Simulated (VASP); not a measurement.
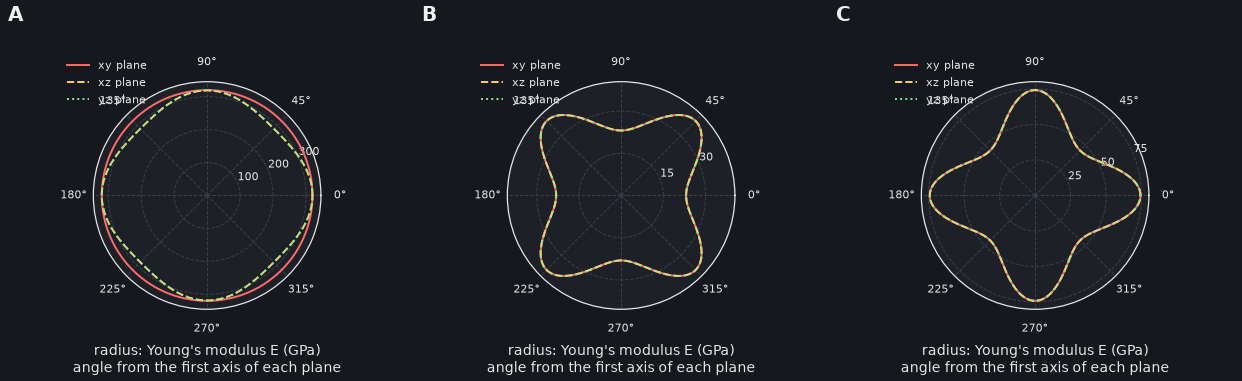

Each panel shows the Young's modulus as a function of direction in the xy, xz and yz planes for one of these solids: AlN, P6_3mc (No. 186), 10.6 Å³/atom; CdTe, F-43m (No. 216), 36.4 Å³/atom; Sb, Pm-3m (No. 221), 31.6 Å³/atom.

How it was computed, with VASP 6.6.1: plane-wave DFT, no spin polarisation; elastic constants in Voigt order on the axes of the given cell. Level: PBE.

### Which panel belongs to which solid?

A is AlN (E along x, y, z: 320, 320, 319 GPa); B is CdTe (E along x, y, z: 23.1, 23.1, 23.1 GPa); C is Sb (E along x, y, z: 74.2, 74.2, 74.2 GPa).

Cost: 3 timed runs behind this took 1.7 to 7.2 min of wall time each, on 1 to 4 MPI ranks of Intel Xeon Platinum 8259CL (Skylake/Cascade Lake) or Intel Xeon Platinum 8488C (Sapphire Rapids). The hosts were shared with other jobs.
